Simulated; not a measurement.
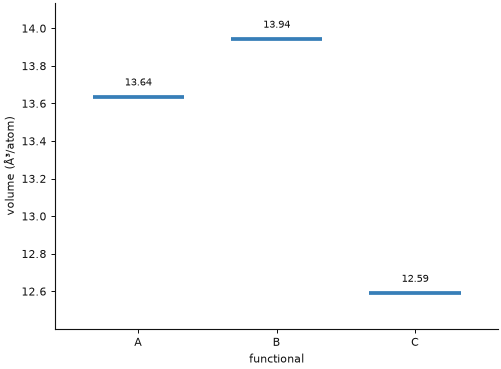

The plot gives the computed volume by functional for CaF₂, space group Fm-3m (No. 225). The labels are replaced by letters. In alphabetical order the cases are: LDA; PBE; PBE+D3(BJ).

Starting cell:
```cif
data_structure
_symmetry_space_group_name_H-M 'P 1'
_symmetry_Int_Tables_number 1
_cell_length_a 3.8622
_cell_length_b 3.8622
_cell_length_c 3.8622
_cell_angle_alpha 60.000
_cell_angle_beta 60.000
_cell_angle_gamma 60.000
_cell_volume 40.74
loop_
_atom_site_label
_atom_site_type_symbol
_atom_site_fract_x
_atom_site_fract_y
_atom_site_fract_z
_atom_site_occupancy
Ca1 Ca 0.00000 0.00000 0.00000 1
F1 F 0.25000 0.25000 0.25000 1
F2 F 0.75000 0.75000 0.75000 1
```

Calculation: volume and cell lengths of one structure relaxed by several density functionals; plane waves with PAW datasets, Γ-centred k mesh. All runs: no spin polarisation.

occupations Gaussian; smearing width 0.02 eV.

The space group named is that of the starting cell.

Question: Which letter stands for which functional?

Answer: A: PBE+D3(BJ) (13.6 Å³/atom); B: PBE (13.9 Å³/atom); C: LDA (12.6 Å³/atom).

Wall-clock times with 3 atoms in the input, where recorded: PBE cell relaxation, 2.8 s on 4 threads; PBE+D3(BJ) cell relaxation, 8.4 s on one thread; LDA cell relaxation, 9.2 s on one thread. They ran on Arm Neoverse V1. Each time covers all that its run computed. The hosts were shared, so the times are rough. The program was a development build.
